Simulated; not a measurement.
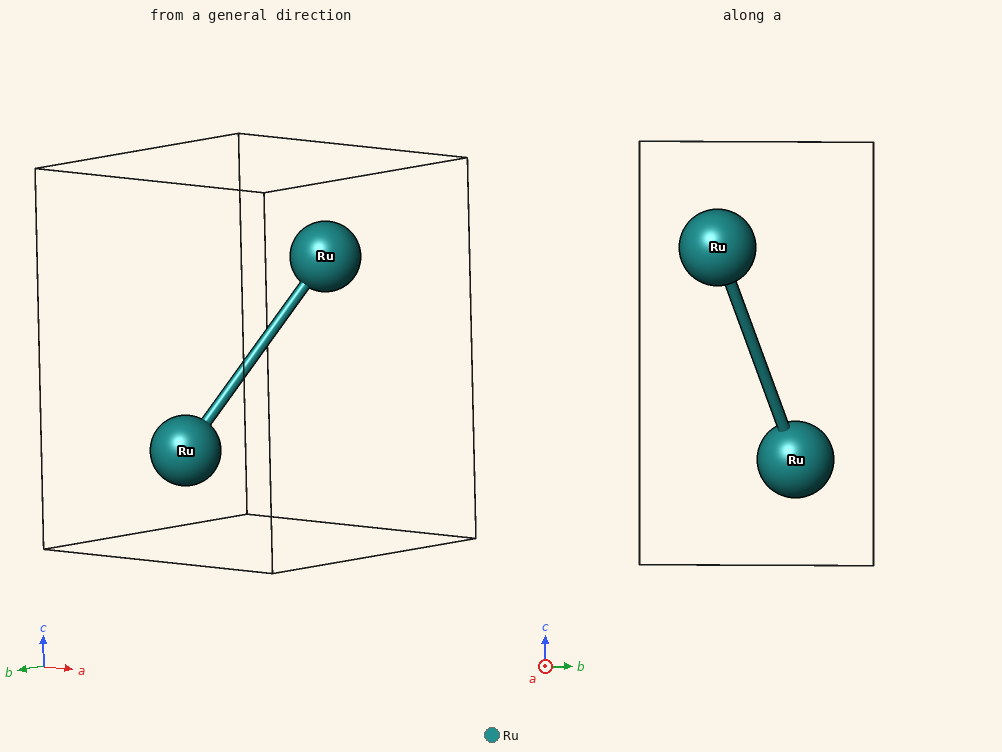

Drawn in the ball-and-stick manner and seen from a general direction and along the a axis. Thin lines show the unit cell, with boundary atoms drawn in all their periodic places.

The box has a = 2.742 Å, b = 2.731 Å, c = 4.272 Å, α = 89.52°, β = 91.37°, γ = 120.23°.

Sticks mark Ru–Ru up to 2.94 Å (cut-off distances).

Count the atoms in the cell.

Answer. 2 (ruthenium), counting shared atoms by their share.

How far does the bonding extend?

Answer. The bonds build a three-dimensional framework.

If the small displacements are ignored, what structure is it?

Answer. Strictly the space group is P-1 (No. 2, within 0.01 Å). It is a distorted form of a primitive hexagonal structure, space group P6_3/mmc (No. 194) within 0.25 Å: hexagonal close-packed (Mg type).

Provenance: a structure listed in the Materials Project. Earlier steps of the study may have refined or changed the cell and positions. It went into a calculation with the program.

Timing: the PBE single point behind this (2 atoms in its input) took 12 s of wall time on one thread (processor not recorded). Command: `dft run input.yaml --threads 1 --pin off --max-ram 1331MiB --backend cpu --events-out ev --progress --plain --runs-dir out`. The program was a development build.
